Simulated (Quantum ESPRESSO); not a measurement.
# GaN (P6_3mc) in Quantum ESPRESSO: convergence with k mesh

Aim: find how far k mesh must go before the results for GaN settle, at PBE. This setting moves, with any that are tied to it; all else stays.

Program: Quantum ESPRESSO 7.5. These are calculated values, not measurements. Logs are shortened: lines on timing, memory, paths and dates and some standing lists are left out, and cuts for length are marked.

### 1 The crystal as given

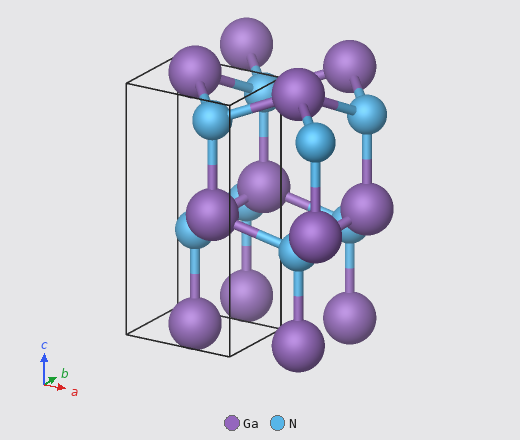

The structure, seen slightly off an axis (gallium purple, nitrogen blue).

### 2 With k mesh 2 × 2 × 1

pw.in

```
&CONTROL
  calculation = 'scf'
  prefix = 'pwscf'
  outdir = './tmp'
  pseudo_dir = './pseudo'
  tprnfor = .true.
  tstress = .true.
  disk_io = 'nowf'
/
&SYSTEM
  ibrav = 0
  nat = 4
  ntyp = 2
  ecutwfc = 91
  nbnd = 26
  occupations = 'smearing'
  smearing = 'gaussian'
  degauss = 0.00367493
/
&ELECTRONS
  conv_thr = 8d-10
  electron_maxstep = 120
  mixing_beta = 0.5
/
ATOMIC_SPECIES
Ga    69.7230 Ga.upf
N     14.0070 N.upf
CELL_PARAMETERS angstrom
   3.1800000000    0.0000000000    0.0000000000
  -1.5900000000    2.7539607840    0.0000000000
   0.0000000000    0.0000000000    5.1660000000
ATOMIC_POSITIONS crystal
Ga     0.6666666667    0.3333333333    0.5000000000
Ga     0.3333333333    0.6666666667    0.0000000000
N      0.6666666667    0.3333333333    0.8750000000
N      0.3333333333    0.6666666667    0.3750000000
K_POINTS automatic
2 2 1 0 0 0
```

Potentials or basis: unnamed-code NC SR PBE.

Launch:

```sh
$ OMP_NUM_THREADS=1 pw.x -in pw.in > pw.out
```

It took 3.3 s on 1 thread of Arm Neoverse V2, shared host; peak memory 0.07 GiB.

What came out:

```
Free energy            : -4751.4619 eV
Pressure               : 6.4 GPa
Largest force          : 0.142 eV/Å
Band gap on the k mesh : 1.89 eV, direct
```

### 3 With k mesh 3 × 3 × 2

pw.in, as its differences from that of step 2:

```diff
@@ -37,2 +37,2 @@
 K_POINTS automatic
-2 2 1 0 0 0
+3 3 2 0 0 0
```

Potentials or basis: unnamed-code NC SR PBE.

Launch:

```sh
$ OMP_NUM_THREADS=1 pw.x -in pw.in > pw.out
```

It took 11 s on 1 thread of Arm Neoverse V2, shared host; peak memory 0.07 GiB.

What came out:

```
Free energy            : -4752.3684 eV
Pressure               : 7.7 GPa
Largest force          : 0.121 eV/Å
Band gap on the k mesh : 1.95 eV, direct
```

### 4 With k mesh 4 × 4 × 2

pw.in, as its differences from that of step 3:

```diff
@@ -37,2 +37,2 @@
 K_POINTS automatic
-3 3 2 0 0 0
+4 4 2 0 0 0
```

Launch:

```sh
$ OMP_NUM_THREADS=1 pw.x -in pw.in > pw.out
```

It took 14 s on 1 thread of Arm Neoverse V2, shared host; peak memory 0.08 GiB.

Results:

- Free energy: -4752.6015 eV
- Pressure: 7.5 GPa
- Largest force: 0.132 eV/Å
- Band gap on the k mesh: 1.98 eV, direct

### 5 With k mesh 6 × 6 × 3

pw.in, as its differences from that of step 4:

```diff
@@ -37,2 +37,2 @@
 K_POINTS automatic
-4 4 2 0 0 0
+6 6 3 0 0 0
```

Launch:

```sh
$ OMP_NUM_THREADS=1 pw.x -in pw.in > pw.out
```

Run time: 24 s. Hardware: 1 thread of Arm Neoverse V2, shared host; peak memory 0.09 GiB.

Results:

```
Free energy            : -4752.6596 eV
Pressure               : 7.6 GPa
Largest force          : 0.136 eV/Å
Band gap on the k mesh : 1.98 eV, direct
```

### 6 With k mesh 8 × 8 × 4

pw.in, as its differences from that of step 5:

```diff
@@ -37,2 +37,2 @@
 K_POINTS automatic
-6 6 3 0 0 0
+8 8 4 0 0 0
```

Potentials or basis: unnamed-code NC SR PBE.

Launch:

```sh
$ OMP_NUM_THREADS=1 pw.x -in pw.in > pw.out
```

Wall time 36 s (1 thread of Arm Neoverse V2, shared host); peak memory 0.11 GiB.

Results (log left out):

| Item | Value |
| --- | --- |
| Free energy | -4752.6664 eV |
| Pressure | 7.6 GPa |
| Largest force | 0.137 eV/Å |
| Band gap on the k mesh | 1.99 eV, direct |

### 7 With k mesh 9 × 9 × 4

pw.in, as its differences from that of step 6:

```diff
@@ -37,2 +37,2 @@
 K_POINTS automatic
-8 8 4 0 0 0
+9 9 4 0 0 0
```

Launch:

```sh
$ OMP_NUM_THREADS=1 pw.x -in pw.in > pw.out
```

Run time: 62 s. Hardware: 1 thread of Arm Neoverse V2, shared host; peak memory 0.13 GiB.

Results (log left out):

| Property | Result |
| --- | --- |
| Free energy | -4752.6667 eV |
| Pressure | 7.6 GPa |
| Largest force | 0.137 eV/Å |
| Band gap on the k mesh | 1.99 eV, direct |

### 8 With k mesh 10 × 10 × 5

pw.in, as its differences from that of step 7:

```diff
@@ -37,2 +37,2 @@
 K_POINTS automatic
-9 9 4 0 0 0
+10 10 5 0 0 0
```

Launch:

```sh
$ OMP_NUM_THREADS=1 pw.x -in pw.in > pw.out
```

It took 50 s on 1 thread of Arm Neoverse V2, shared host; peak memory 0.14 GiB.

Results (log left out):

| Property | Result |
| --- | --- |
| Free energy | -4752.6668 eV |
| Pressure | 7.6 GPa |
| Largest force | 0.137 eV/Å |
| Band gap on the k mesh | 1.99 eV, direct |

### 9 With k mesh 12 × 12 × 6

pw.in, as its differences from that of step 8:

```diff
@@ -37,2 +37,2 @@
 K_POINTS automatic
-10 10 5 0 0 0
+12 12 6 0 0 0
```

Potentials or basis: unnamed-code NC SR PBE.

Launch:

```sh
$ OMP_NUM_THREADS=1 pw.x -in pw.in > pw.out
```

Wall time 91 s (1 thread of Arm Neoverse V2, shared host); peak memory 0.2 GiB.

It converged, with:

```
Free energy            : -4752.6669 eV
Pressure               : 7.6 GPa
Largest force          : 0.137 eV/Å
Band gap on the k mesh : 1.99 eV, direct
```

### 10 With k mesh 14 × 14 × 7

pw.in, as its differences from that of step 9:

```diff
@@ -37,2 +37,2 @@
 K_POINTS automatic
-12 12 6 0 0 0
+14 14 7 0 0 0
```

Potentials or basis: unnamed-code NC SR PBE.

Launch:

```sh
$ OMP_NUM_THREADS=1 pw.x -in pw.in > pw.out
```

pw.out:

```text
[... set-up lines left out ...]
     Self-consistent Calculation

     iteration #  1     ecut=    91.00 Ry     beta= 0.50
     Davidson diagonalization with overlap
     ethr =  1.00E-02,  avg # of iterations =  4.3

     total energy              =    -348.95902775 Ry
     estimated scf accuracy    <       1.05753858 Ry

     iteration #  2     ecut=    91.00 Ry     beta= 0.50
     Davidson diagonalization with overlap
     ethr =  2.94E-03,  avg # of iterations =  2.0

     total energy              =    -349.27808544 Ry
     estimated scf accuracy    <       0.21634644 Ry

     iteration #  3     ecut=    91.00 Ry     beta= 0.50
     Davidson diagonalization with overlap
     ethr =  6.01E-04,  avg # of iterations =  2.0

     total energy              =    -349.31378366 Ry
     estimated scf accuracy    <       0.00720180 Ry

     iteration #  4     ecut=    91.00 Ry     beta= 0.50
     Davidson diagonalization with overlap
     ethr =  2.00E-05,  avg # of iterations =  4.7

     total energy              =    -349.31444398 Ry
     estimated scf accuracy    <       0.00165875 Ry

     iteration #  5     ecut=    91.00 Ry     beta= 0.50
     Davidson diagonalization with overlap
     ethr =  4.61E-06,  avg # of iterations =  2.1
[... 8 lines left out ...]
     total energy              =    -349.31457598 Ry
     estimated scf accuracy    <       0.00003435 Ry

     iteration #  7     ecut=    91.00 Ry     beta= 0.50
     Davidson diagonalization with overlap
     ethr =  9.54E-08,  avg # of iterations =  1.0

     total energy              =    -349.31457546 Ry
     estimated scf accuracy    <       0.00000780 Ry

     iteration #  8     ecut=    91.00 Ry     beta= 0.50
     Davidson diagonalization with overlap
     ethr =  2.17E-08,  avg # of iterations =  2.0

     total energy              =    -349.31457601 Ry
     estimated scf accuracy    <       0.00000053 Ry

     iteration #  9     ecut=    91.00 Ry     beta= 0.50
     Davidson diagonalization with overlap
     ethr =  1.46E-09,  avg # of iterations =  2.1

     End of self-consistent calculation

          k = 0.0000 0.0000 0.0000 (  4499 PWs)   bands (ev):

    -5.2571  -4.3526  -2.7863  -2.7658  -2.7658  -2.7038  -2.7038  -2.5197
    -2.5197  -2.4181  -2.4181  -1.1186   3.6681   9.7461   9.7461  10.7471
    10.8073  10.8073  12.7933  15.1201  20.0736  20.7349  20.7349  21.6571
    22.5767  22.5767

          k = 0.0000 0.0000 0.0879 (  4475 PWs)   bands (ev):

    -5.1966  -4.3735  -2.7698  -2.7649  -2.7649  -2.7088  -2.7088  -2.5127
    -2.5127  -2.4213  -2.4213  -1.3392   4.0534   9.7961   9.7961  10.1242
    10.7523  10.7523  13.3216  15.1616  19.9285  20.7568  20.7568  21.1520
    22.3818  22.3818

          k = 0.0000 0.0000 0.1759 (  4440 PWs)   bands (ev):

    -5.0300  -4.4465  -2.7609  -2.7609  -2.7217  -2.7217  -2.7059  -2.4943
    -2.4943  -2.4315  -2.4315  -1.8093   5.0154   8.9402   9.9376   9.9376
    10.5994  10.5994  14.1911  15.2469  19.5923  20.2131  20.8543  20.8543
    21.9347  21.9347

          k = 0.0000 0.0000 0.2638 (  4422 PWs)   bands (ev):

    -4.8047  -4.5919  -2.7518  -2.7518  -2.7377  -2.7377  -2.5522  -2.4709
    -2.4709  -2.4485  -2.4485  -2.2550   6.2630   7.6112  10.1458  10.1458
    10.3820  10.3820  14.8953  15.2318  19.3399  19.5138  21.0818  21.0818
    21.4572  21.4572

          k = 0.0000 0.0825 0.0000 (  4473 PWs)   bands (ev):
[... 146 lines left out ...]
          k = 0.0000 0.4949 0.0879 (  4484 PWs)   bands (ev):

    -4.3813  -4.2022  -2.7245  -2.6864  -2.6086  -2.5790  -2.5226  -2.4841
    -2.4371  -2.4002  -1.4875  -0.6334   4.3223   5.5123   6.7324   8.1755
     9.0012   9.7644  15.6011  16.1116  17.7454  19.1491  21.2027  21.4294
    22.5607  24.2353

          k = 0.0000 0.4949 0.1759 (  4477 PWs)   bands (ev):

    -4.3297  -4.2062  -2.7328  -2.6596  -2.6592  -2.5516  -2.5439  -2.4686
    -2.4347  -2.4112  -1.3964  -0.8049   4.1927   5.0536   7.5470   8.3925
     9.2742   9.4851  15.0841  16.0279  18.3857  18.8004  21.0754  21.4757
    21.9311  24.1077

          k = 0.0000 0.4949 0.2638 (  4484 PWs)   bands (ev):

    -4.2704  -4.2264  -2.7296  -2.7049  -2.6210  -2.5791  -2.5114  -2.4793
    -2.4300  -2.4221  -1.2398  -1.0287   4.2804   4.5917   8.4514   8.7205
     9.1085   9.1202  15.1168  15.6204  18.4974  18.8461  20.8500  20.9176
    22.6402  23.4143

          k = 0.0000-0.5774 0.0000 (  4498 PWs)   bands (ev):

    -4.3707  -4.1994  -2.7212  -2.6962  -2.6015  -2.5595  -2.5074  -2.5012
    -2.4279  -2.3933  -1.2428  -0.6881   4.3211   5.5151   6.5355   8.0296
     8.5455   9.8202  15.8889  16.4291  16.8886  19.4876  21.1945  21.2606
    23.3038  24.2674

          k = 0.0000-0.5774 0.0879 (  4478 PWs)   bands (ev):

    -4.3526  -4.1983  -2.7268  -2.6863  -2.5998  -2.5868  -2.5144  -2.4767
    -2.4275  -2.3981  -1.2244  -0.7208   4.1858   5.2742   6.8935   8.1061
     8.7846   9.7146  15.6616  15.9234  17.7431  19.1671  21.2412  21.3844
    22.5776  24.3767

          k = 0.0000-0.5774 0.1759 (  4500 PWs)   bands (ev):

    -4.3067  -4.2000  -2.7355  -2.6599  -2.6583  -2.5500  -2.5368  -2.4599
    -2.4262  -2.4085  -1.1673  -0.8132   4.0201   4.7834   7.6866   8.3254
     9.1546   9.4313  15.0453  15.8977  18.5935  18.6058  21.1454  21.3875
    21.9088  24.2080

          k = 0.0000-0.5774 0.2638 (  4482 PWs)   bands (ev):

    -4.2543  -4.2163  -2.7329  -2.7080  -2.6178  -2.5738  -2.5057  -2.4710
    -2.4232  -2.4177  -1.0700  -0.9422   4.0559   4.3301   8.5373   8.6571
     9.0498   9.1176  15.0316  15.5163  18.4918  18.8165  20.8123  20.9488
    22.6533  23.4711

          k = 0.0714 0.1237 0.0000 (  4465 PWs)   bands (ev):

    -5.1111  -4.3183  -2.7668  -2.7457  -2.7192  -2.6885  -2.6704  -2.5313
    -2.5210  -2.4419  -2.4146  -1.0112   3.8856   8.7631   9.2816   9.7982
    10.5917  10.6384  13.8261  15.9819  19.6839  19.7376  21.1831  21.8110
    21.8876  22.9069

          k = 0.0714 0.1237 0.0879 (  4478 PWs)   bands (ev):

    -5.0550  -4.3349  -2.7615  -2.7439  -2.7106  -2.6934  -2.6738  -2.5194
    -2.5145  -2.4473  -2.4182  -1.2216   4.2451   8.8344   9.2046   9.6038
    10.4762  10.5718  14.1140  16.0150  19.4629  19.7604  21.1847  21.2709
    21.8830  22.7118

          k = 0.0714 0.1237 0.1759 (  4456 PWs)   bands (ev):

    -4.9023  -4.3942  -2.7500  -2.7380  -2.7060  -2.6973  -2.6541  -2.4979
    -2.4823  -2.4636  -2.4284  -1.6768   5.1411   8.5227   9.0419   9.6238
    10.1784  10.3892  14.7714  16.0644  19.0169  19.5779  20.6913  21.2519
    21.7178  22.2893

          k = 0.0714 0.1237 0.2638 (  4451 PWs)   bands (ev):

    -4.7004  -4.5159  -2.7373  -2.7271  -2.7217  -2.7111  -2.5668  -2.5020
    -2.4700  -2.4502  -2.3795  -2.1123   6.2829   7.4634   9.3621   9.7183
     9.9067  10.1367  15.4748  15.9468  18.7663  19.0176  20.8641  21.2654
    21.5256  21.8463
[... 400 lines left out ...]
          k = 0.2857 0.5774 0.0879 (  4482 PWs)   bands (ev):

    -4.2490  -4.2168  -2.7577  -2.6070  -2.5820  -2.5456  -2.5224  -2.5013
    -2.4806  -2.4497  -0.8069  -0.6151   5.0158   5.3490   5.7432   7.8631
     7.9803   8.3301  16.2399  18.2526  18.6603  19.0456  20.4060  20.4852
    23.6650  23.7470

          k = 0.2857 0.5774 0.1759 (  4481 PWs)   bands (ev):

    -4.2242  -4.2021  -2.7194  -2.6365  -2.6215  -2.5580  -2.5048  -2.4858
    -2.4773  -2.4728  -0.7756  -0.6402   4.7324   4.9474   5.9860   7.5291
     8.5649   8.9122  16.8060  17.8429  18.0507  18.8839  20.0539  20.0970
    23.8453  24.4014

          k = 0.2857 0.5774 0.2638 (  4492 PWs)   bands (ev):

    -4.2010  -4.1931  -2.6658  -2.6499  -2.6488  -2.6000  -2.5010  -2.4990
    -2.4690  -2.4666  -0.7300  -0.6809   4.5784   4.6542   6.4170   6.9620
     9.1536   9.2894  17.0692  17.3536  18.0200  18.5743  19.8872  19.9217
    24.1891  24.5994

     the Fermi energy is    11.7170 ev

!    total energy              =    -349.31457613 Ry
     estimated scf accuracy    <          5.7E-10 Ry
     smearing contrib. (-TS)   =      -0.00000000 Ry
     internal energy E=F+TS    =    -349.31457613 Ry

     The total energy is F=E-TS. E is the sum of the following terms:
     one-electron contribution =    -104.30317172 Ry
     hartree contribution      =      87.24281073 Ry
     xc contribution           =     -98.24726677 Ry
     ewald contribution        =    -234.00694837 Ry

     convergence has been achieved in   9 iterations

     Forces acting on atoms (cartesian axes, Ry/au):

     atom    1 type  1   force =     0.00000000    0.00000000   -0.00533742
     atom    2 type  1   force =     0.00000000    0.00000000   -0.00533742
     atom    3 type  2   force =    -0.00000000    0.00000000    0.00533742
     atom    4 type  2   force =     0.00000000   -0.00000000    0.00533742

     Total force =     0.010675     Total SCF correction =     0.000015

     Computing stress (Cartesian axis) and pressure

          total   stress  (Ry/bohr**3)                   (kbar)     P=       76.05
   0.00046836   0.00000000   0.00000000           68.90        0.00        0.00
   0.00000000   0.00046836   0.00000000            0.00       68.90        0.00
   0.00000000   0.00000000   0.00061418            0.00        0.00       90.35

=------------------------------------------------------------------------------=
   JOB DONE.
=------------------------------------------------------------------------------=
```

Wall time 1.9 min (1 thread of Arm Neoverse V2, shared host); peak memory 0.23 GiB.

Results:

- Free energy: -4752.6669 eV
- Pressure: 7.6 GPa
- Largest force: 0.137 eV/Å
- Band gap on the k mesh: 1.99 eV, direct

### 11 Summary

```csv
k mesh,"energy less the tightest run, at zero smearing (meV/atom)",pressure (GPa),largest force (eV/Å),gap on the mesh (eV),SCF cycles,CPU time (s),peak memory (GiB)
2 × 2 × 1,301.26,6.45,0.142,1.888,9,3.3,0.07
3 × 3 × 2,74.63,7.73,0.121,1.952,12,11,0.07
4 × 4 × 2,16.36,7.50,0.132,1.977,12,14,0.08
6 × 6 × 3,1.84,7.56,0.136,1.985,12,24,0.09
8 × 8 × 4,0.14,7.59,0.137,1.986,9,36,0.11
9 × 9 × 4,0.07,7.58,0.137,1.986,12,62,0.13
10 × 10 × 5,0.03,7.60,0.137,1.986,9,50,0.14
12 × 12 × 6,0.01,7.60,0.137,1.986,9,91,0.2
14 × 14 × 7,0.00,7.60,0.137,1.986,9,120,0.23
```

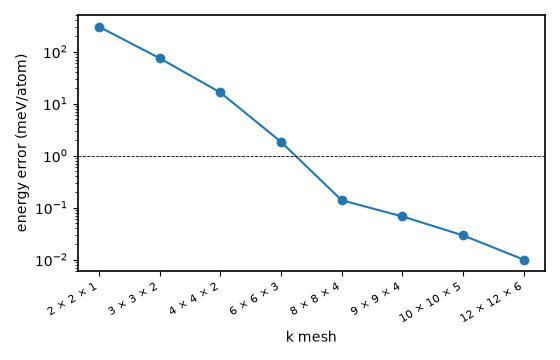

Size of the energy error against the tightest run, which is left out; errors under 0.01 meV/atom are drawn at 0.01, and the dashed line marks 1 meV/atom.

Against the tightest run, the energy stays within 1 meV/atom from 8 × 8 × 4 on; the pressure stays within 0.1 GPa from 6 × 6 × 3 on; the largest force stays within 0.005 eV/Å from 6 × 6 × 3 on; the gap on the mesh stays within 0.01 eV from 4 × 4 × 2 on. Meshes of other sizes hit other points, so gaps and Fermi surfaces needn't settle smoothly. The tightest run that finished is the yardstick and may itself not be fully converged.

Caveats: an odd mesh through Γ misses points on the zone boundary, where band edges often lie.
